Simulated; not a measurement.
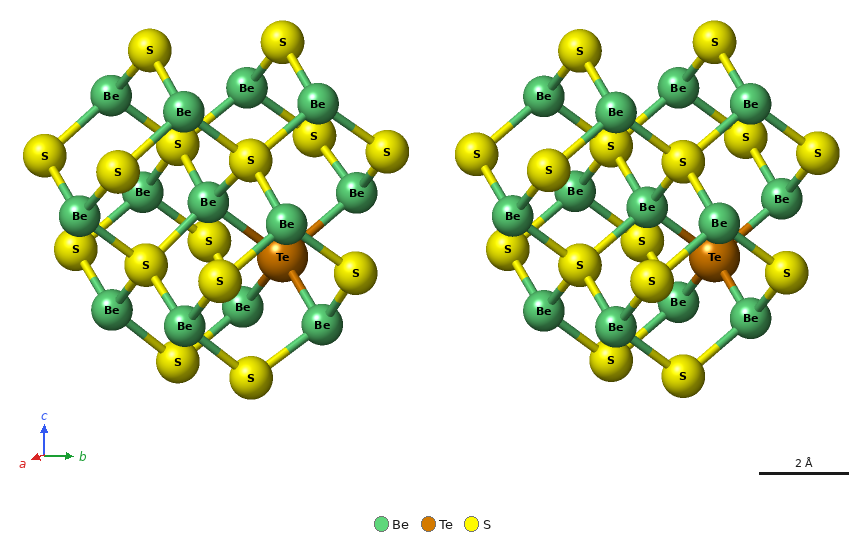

Two geometries of a defect cell of composition Be$_{16}$TeS$_{15}$, drawn at one scale. One is the start of a relaxation, the other its converged end. The picture is a ball-and-stick view of the atoms within 4.2 Å of the atom that moves most (axes of the conventional cell (2 times the calculation's cell) (origin shifted)), seen slightly off an axis. Lengths and directions refer to the drawn axes.

Method: DFT PBE, scalar-relativistic, plane waves, PAW. Settings: plane-wave cutoff 420 eV; k-point mesh 2 × 2 × 2; occupations gaussian; smearing width 0.01 eV; mesh shifted by (0.5, 0.5, 0.5); no spin polarisation; atoms relaxed in a fixed cell; force threshold 0.025 eV/Å; at most 45 steps.

Question: Which one is relaxed?

Answer: The left one is the relaxed one. Case: Te on a S site (c), charge +0, atoms relaxed at the host's cell. The energy falls by 1.246 eV per cell of the calculation in 3 geometry steps. The largest force component goes from 1.8 to 0.012 eV/Å. The largest moves, 0.22 Å, are those of Be atoms. By element the largest moves are Be 0.22 Å, S 0.05 Å. Te stays in place. The cell doesn't change. Among the contacts that change: Be–Te 2.111 → 2.327 Å, Be–S 2.111 → 2.082 Å, Be–S 2.111 → 2.118 Å. Among the angles between lasting bonds that change: Be–S–Be 109.5° → 104.6°, Te–Be–S 109.5° → 104.8°, S–Be–S 109.5° → 113.7°.

Limits of the set-up: the periodic images lie only 8.4 Å apart, so the values are limited by the cell's size.

Run time: the PBE relaxation behind this (32 atoms in its input) took 20 s on 4 threads (processor not recorded). The command was `dft run input.yaml --threads 4 --pin off --max-ram 6144MiB --backend cpu --events-out ev --progress --plain --runs-dir out`. The program was a development build.
